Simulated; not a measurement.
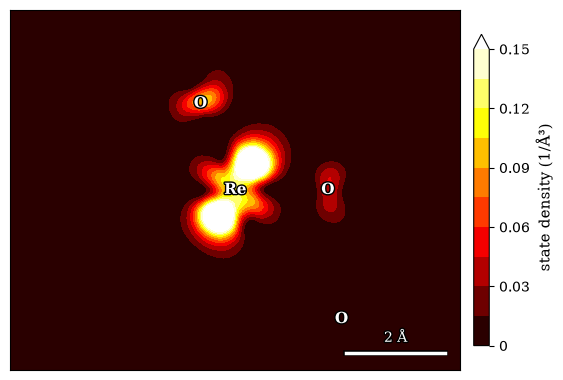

*Re on a silicon site in SiO2 (48-site supercell, relaxed). Density of the Kohn–Sham states between +0.36 and +0.43 eV from the Fermi level (set midway between the highest filled and lowest empty level), scaled to one electron: a map on a plane through the defect site (centre) and two of its neighbours; periodic copies of the defect may show near the edges.*

Host space group I-42d; k mesh 2×2×2, Gaussian smearing of 0.05 eV; spin-polarised. The whole host distorts in the relaxation (its database cell isn't a minimum at this level), so more than the defect changes. The Re atom has relaxed 0.4 Å away from where it was put; distances are from its end position. Periodic copies of the defect are only 9.5 Å apart, so its states may overlap. The defect started at one place with small seeded moments; other sites and spin states weren't tried.

These are results of DFT PBE, scalar-relativistic, plane waves, PAW, not measurements.

In a PAW calculation such maps are meaningful between the atoms, not at the nuclei.

Is this a localised defect state, and where does it sit?

Answer. The state is localised: over 95 % of it stands above the even share that like atoms far from the site hold, and about 95 % lies on the five atoms within 2.0 Å of the site, out of 48. The largest shares are on the Re atom at the site (60 %), two O atoms 1.9 Å from the site (25 % together) and two O atoms 1.9 Å from the site (15 % together).
- Shares are sums over atomic cells sized by the Bader volumes.
- Projected on a minimal set of atomic orbitals, a measure other than the cells, its character is Re 5d (70 %) and O 2p (25 %).
- The window holds 1 spin-orbital, empty, all of one spin.
- The perfect supercell's gap on this k mesh is 6.0 eV (semilocal functionals narrow gaps, and a coarse mesh can miss the band edges).

Run times: 43 s (state densities), 6.2 s (perfect supercell) and 3.1 min (neutral defect), on 4 threads of Arm Neoverse V2, with other jobs on the host.
